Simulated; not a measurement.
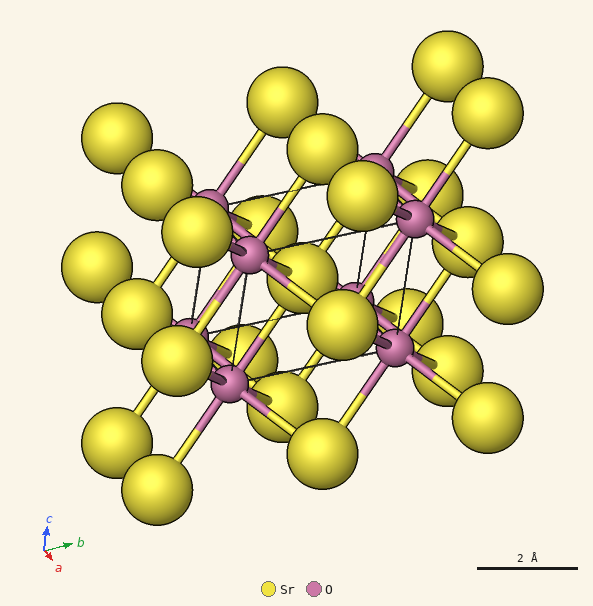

The figure gives a ball-and-stick picture of the atoms, viewed slightly off an axis. The simulation cell is drawn as a box. Atoms of adjacent cells appear where they bond to atoms in the box.

The input file of the run:
```yaml
crystal:
  lattice:
    - [0.0, 2.5973730518, 2.5973730518]
    - [2.5973730518, 0.0, 2.5973730518]
    - [2.5973730518, 2.5973730518, 0.0]
  atoms:
    - { symbol: Sr, position: [0.5, 0.5, 0.5] }
    - { symbol: O, position: [0.0, 0.0, 0.0] }
basis:
  ecutwfc: 420
kpoints:
  mp_grid: { grid: [8, 8, 8] }
  band_path:
    path:
      - [[0.0, 0.0, 0.0], [0.5, 0.0, 0.5], [0.625, 0.25, 0.625]]
      - [[0.375, 0.375, 0.75], [0.0, 0.0, 0.0], [0.5, 0.5, 0.5], [0.5, 0.25, 0.75], [0.5, 0.0, 0.5]]
    npoints: 14
hamiltonian:
  xc: pbe
scf:
  occupations: { method: gaussian, width: 0.02 }
  n_extra_bands: 6
output:
  forces: true
  stress: true
  eigenvalues: true
  populations: true
  dos: { projected: true, de: 0.02, nscf_kmesh: { grid: [12, 12, 12] } }
  bader: true
  write_density: true
  write_potential: true
  elf: true
  volumetric_format: npy
```
Run as:
```sh
dft run input.yaml --threads 1 --pin off --max-ram 2560MiB --backend cpu --events-out ev --progress --plain --runs-dir out
```

Theory: DFT PBE, scalar-relativistic, plane waves, PAW. Numerical settings: a kinetic-energy cutoff of 420 eV, an 8×8×8 k-point grid, Gaussian smearing of 0.02 eV, no spin polarisation.

How are the electrons shared out in a Bader analysis?

Sr +1.49 e; O -1.49 e.

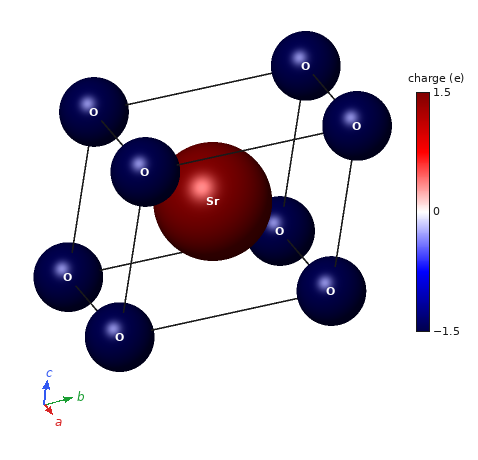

The atoms coloured by those charges.

The structure comes from a structure as deposited in the Crystallography Open Database. Earlier steps of the study, as a rule a relaxation of our own, may have changed the cell and positions, so they can lie some per cent off the listed ones. The program was used for an electronic-structure calculation on it.

Cost: a run of the PBE single point behind this (2 atoms in its input) took 7.5 s of wall time on one thread of Intel Xeon 6975P-C (Granite Rapids). The host was shared, so the time is rough. The program was a development build.
